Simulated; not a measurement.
AlAgS2, space group P3m1 (No. 156), a = 3.542 Å, b = 3.542 Å, c = 6.880 Å, α = 90.00°, β = 90.00°, γ = 120.00°

```json
{"site": "Al", "Wyckoff": "1a", "x": "0.0000", "y": "0.0000", "z": "0.0083"}
{"site": "Ag", "Wyckoff": "1b", "x": "0.3333", "y": "0.6667", "z": "0.5433"}
{"site": "S1", "Wyckoff": "1b", "x": "0.3333", "y": "0.6667", "z": "0.1893"}
{"site": "S2", "Wyckoff": "1c", "x": "0.6667", "y": "0.3333", "z": "0.8041"}
```

Origin: a calculation's input that goes back to an entry of the Crystallography Open Database (an earlier step may have relaxed or displaced it).

Question: Describe the coordination of Ag.

Answer: AgS4: a strongly distorted tetrahedron (coordination number 4, S = 5.03; next best see-saw, S = 8.9). Bonds: 1 × Ag–S 2.44 Å and 3 × Ag–S 2.72 Å. The next neighbour, not counted, lies at 3.54 Å.

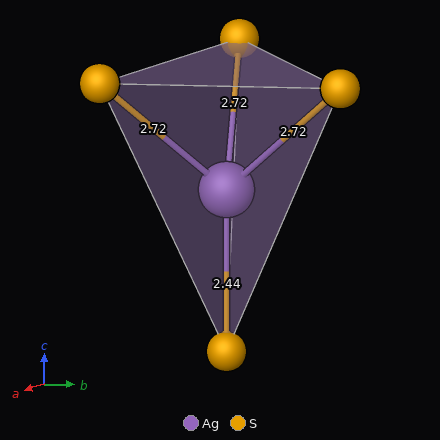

The polyhedron about Ag. Continuous shape measures are computed against ideal polyhedra (0 is ideal; above about 3 the distortion is strong).

The PBE single point behind this (4 atoms in its input) took 64 s of wall time on one thread of Arm Neoverse V1. Launch command: `dft run input.yaml --threads 1 --pin off --max-ram 2560MiB --backend cpu --events-out ev --progress --plain --runs-dir out`. The host was shared, so the time is rough. The program was a development build.
